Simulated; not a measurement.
Structure data:

```yaml
crystal:
  lattice:
    - [13.47362, 0.00000, 0.00000]
    - [0.00000, 4.05474, 0.00000]
    - [-4.90646, 0.00000, 12.37430]
  atoms:
    - { symbol: In, position: [0.82927, 0.50000, 0.05319] }
    - { symbol: In, position: [0.97632, 0.00000, 0.33265] }
    - { symbol: In, position: [0.12337, 0.50000, 0.61211] }
    - { symbol: Ga, position: [0.94693, 0.00000, 0.75183] }
    - { symbol: Ga, position: [0.65283, 0.00000, 0.19292] }
    - { symbol: Ga, position: [0.79988, 0.50000, 0.47237] }
    - { symbol: P, position: [0.28544, 0.50000, 0.78519] }
    - { symbol: P, position: [0.99135, 0.50000, 0.22627] }
    - { symbol: P, position: [0.13840, 0.00000, 0.50573] }
    - { symbol: P, position: [0.65378, 0.50000, 0.08944] }
    - { symbol: P, position: [0.80082, 0.00000, 0.36890] }
    - { symbol: P, position: [0.94787, 0.50000, 0.64836] }
    - { symbol: In, position: [0.32927, 0.00000, 0.05319] }
    - { symbol: In, position: [0.47632, 0.50000, 0.33265] }
    - { symbol: In, position: [0.62337, 0.00000, 0.61211] }
    - { symbol: Ga, position: [0.44693, 0.50000, 0.75183] }
    - { symbol: Ga, position: [0.15283, 0.50000, 0.19292] }
    - { symbol: Ga, position: [0.29988, 0.00000, 0.47237] }
    - { symbol: P, position: [0.78544, 0.00000, 0.78519] }
    - { symbol: P, position: [0.49135, 0.00000, 0.22627] }
    - { symbol: P, position: [0.63840, 0.50000, 0.50573] }
    - { symbol: P, position: [0.15378, 0.00000, 0.08944] }
    - { symbol: P, position: [0.30082, 0.50000, 0.36890] }
    - { symbol: P, position: [0.44787, 0.00000, 0.64836] }
```

### What would you see if this were drawn?

The structure is one of InGaP2. Space group: Cm (No. 8). Lattice: base-centred monoclinic. With Z = 6, the cell contains 6 In, 6 Ga, 12 P. In takes three kinds of site: 2a with two P in a bent arrangement at 2.52 to 2.58 Å; 2a with four P in a tetrahedral arrangement at 2.52 to 2.58 Å; 2a with four P in a tetrahedral arrangement at 2.52 to 2.58 Å. Ga takes three kinds of site: 2a with three P in a trigonal pyramidal arrangement at 2.38 to 2.45 Å; 2a with four P in a tetrahedral arrangement at 2.38 to 2.45 Å; 2a with four P in a tetrahedral arrangement at 2.38 to 2.45 Å. Counting atoms within bonding range gives coordination numbers of P 2 to 4 (mean 3.5). The contacts within bonding distance build InGaP2 layers parallel to (001).

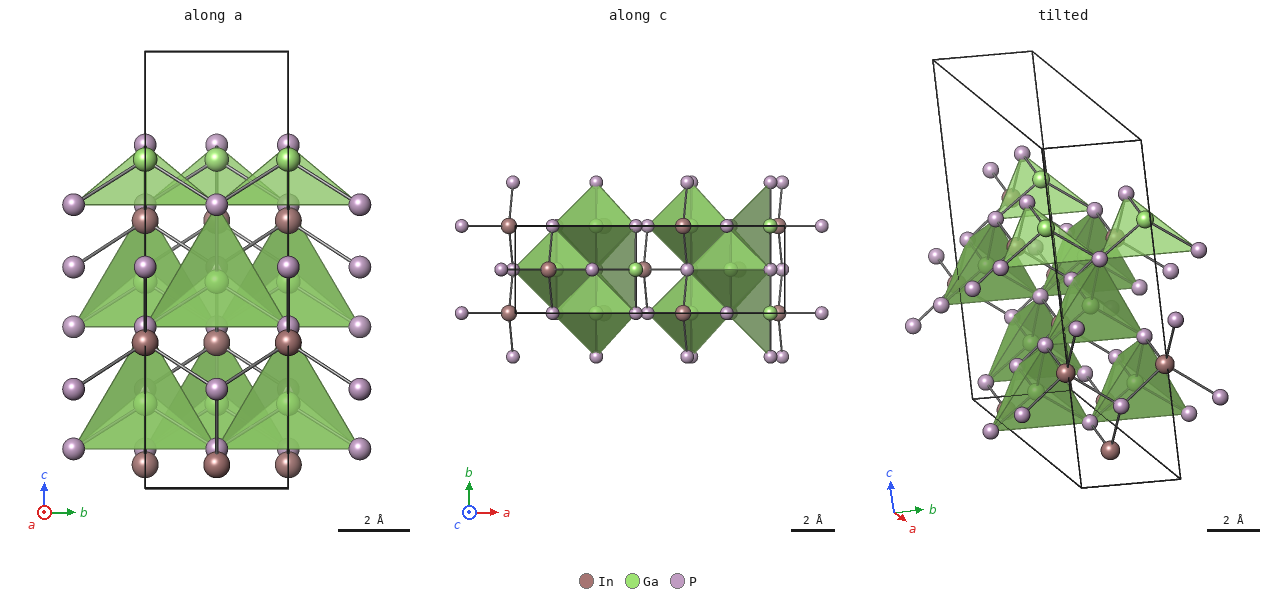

This polyhedral model is shown along the a axis, along the c axis and slightly off an axis. One conventional unit cell is framed, with atoms on its boundary repeated. Some neighbours outside the box are added.

The structure was taken from a structure listed in the Materials Project. The crystal was then opened or pressed together across a cut. The program was used for an electronic-structure calculation on it.

At this level of theory the run's own cell isn't at rest (stretched, at -5 GPa and forces up to 1.7 eV/Å), so its distances can differ from those at equilibrium, the more so the softer the solid.

Run time: the LDA single point behind this (12 atoms in its input) needed 56 s on 2 threads of Intel Xeon 6975P-C (Granite Rapids), with a peak memory of 1.6 GiB. Command: `dft run input.yaml --threads 2 --pin off --max-ram 5120MiB --backend cpu --events-out ev --progress --plain --runs-dir out`. The host was shared, and the program was a development build.
